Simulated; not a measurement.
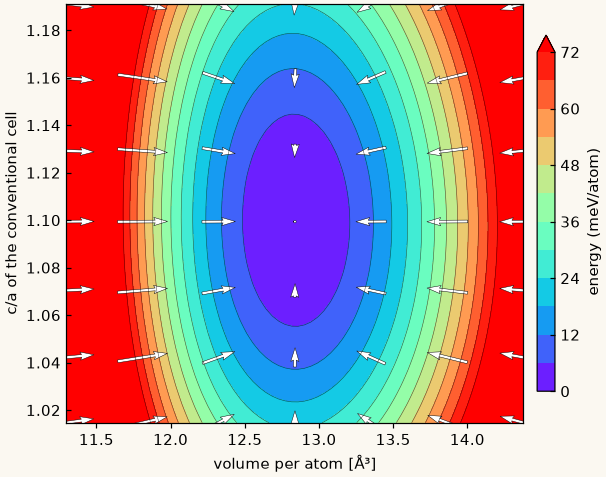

Energy landscape of SiO2 (P3_121, No. 152; 9 atoms in the cell). 
- The energy is mapped over volume and the cell's shape.
- Coordinates scanned: (1) volume per atom; (2) c/a of the conventional cell.
- Nothing is relaxed (fractional coordinates fixed).
- The grid has 7 × 7 points.
- Points are written as (first, second).
- Energies: meV/atom, counted from the lowest grid point.
- Method: DFT PBEsol, scalar-relativistic, plane waves, PAW. Settings: cutoff 520 eV, k-mesh 6×6×6, gaussian smearing 0.05 eV, no spin polarisation.

The picture shows filled contours, arrows along the force (downhill), their lengths compressed, one colour for all values above the top of the scale. Between grid points the surface is interpolated. 

**Summarise what can be read from the map.**

The lowest grid point is at (12.84 Å³, 1.099). It is the only kind of minimum in the scanned range. The highest grid point, (11.30 Å³, 1.015), lies 157 meV/atom above the lowest. Round the minimum the two coordinates are nearly uncoupled. The gap on the k-mesh is 5.7 eV at the lowest point and runs from 4.7 to 6.5 eV over the map.

Time for the 49 points that were run: 13 min on 2 threads of Arm Neoverse N1, with other jobs on the host.

PAW datasets: the set soft_1.
